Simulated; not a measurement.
## Geometry relaxation, with input and output: W₅Se₉ (charge −1) (part 4 of 4)

W₅Se₉ (defect cell, 42 atoms in the cell, total charge −1); DFT PBE+D3(BJ), scalar-relativistic, plane waves, PAW; cutoff 420 eV, 2×2×2 k-mesh, Gaussian smearing of 0.01 eV, collinear spins. The structure derives from a Materials Project entry. The run did not end well. It belongs to a series of runs on one base structure; here: W on a Se site (f), charge -1, atoms relaxed at the host's cell.

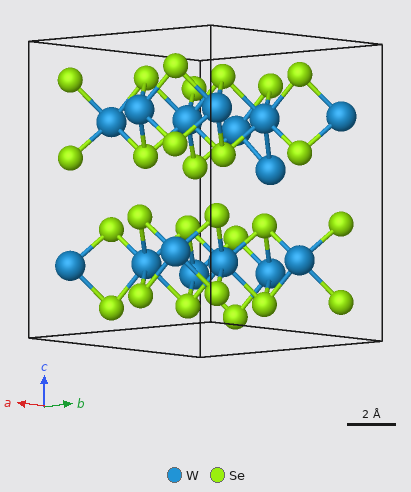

The geometry at step 4 of the log (ball-and-stick view of the cell of the calculation, seen at an oblique angle).

What the run reported:

- outcome: stopped at the time limit
- hardware: 4 threads of Arm Neoverse V1, 24 GiB of memory available, shared host
- wall time: 10 min (CPU time 41 min)
- peak memory: 5.8 GiB

Diagnosis:

The run was cut off by its time limit, so the output is incomplete.
